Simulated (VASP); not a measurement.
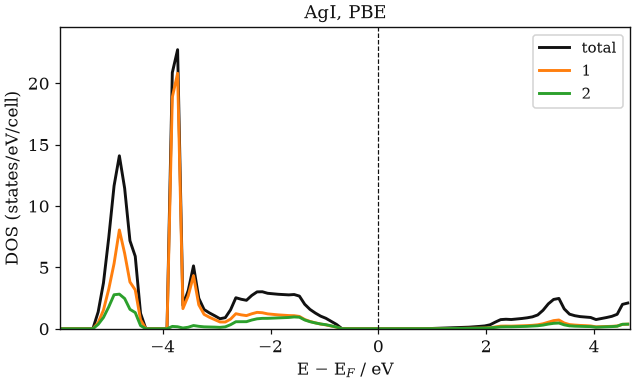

Density of states. Energies are counted from the Fermi level. The partial curves are projected inside the PAW spheres; the rest of the total lies in parts that aren't drawn and between the spheres.

Structure: zincblende AgI, space group F-43m (No. 216), 2 atoms in the primitive cell; cubic a = 6.473 Å.

VASP 6.6.1; PBE, VASP PAW PBE potentials, release 64 (I, Ag), no spin polarisation, no spin-orbit coupling, 7×7×7 k mesh in the self-consistent step, 520 eV cutoff, Fermi-Dirac smearing of 0.05 eV.

The numbered curves are projections. Which is which? The candidates: Ag, I.

Answer. 1 is Ag; 2 is I.

Is there a gap at the Fermi level, and how wide?

Answer. There is a gap; over the k points computed it is 1.34 eV.

The density of states was taken on a 11×11×11 mesh with the tetrahedron method. Spin-orbit coupling is left out, which matters for I. LDA, GGA and most meta-GGA functionals understate gaps.

Time and hardware: the VASP run behind this (2 atoms in its input) took 30 s (wall time) on one MPI rank of Intel Xeon Platinum 8488C (Sapphire Rapids). Command: `mpirun -np 1 vasp_std > vasp.out`. The host was shared with other jobs.
